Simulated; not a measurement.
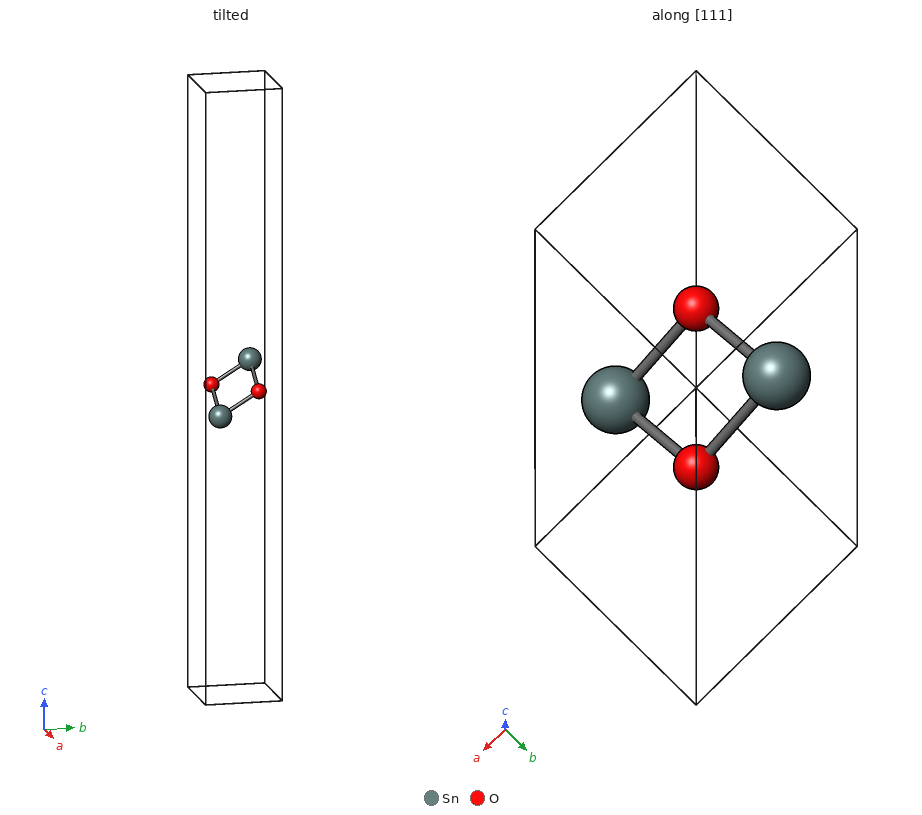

Ball-and-stick drawing of the structure, looking slightly off an axis and along [111]. The lines enclose the simulation cell; boundary atoms appear with their images.

Describe the crystal.

The stoichiometry is SnO. The cell comprises 2 formula units: 2 Sn, 2 O. The coordination shell of Sn holds four O. O is linked to four Sn in a distorted tetrahedral arrangement. The contacts within bonding distance build SnO layers parallel to (001).

The model was built from a structure based on an entry of the Materials Project, from which a slab or single sheet was cut. Earlier steps of the study, as a rule a relaxation of our own, may have changed the cell and positions, so they can lie some per cent off the listed ones. It was the input of a calculation with the program.

Cost: a run of the PBE+D3(BJ) single point behind this (4 atoms in its input) took 2.9 s (wall time) on 2 threads of Intel Xeon 6975P-C (Granite Rapids), with a peak memory of 0.68 GiB. The host was shared, and the program was a development build.
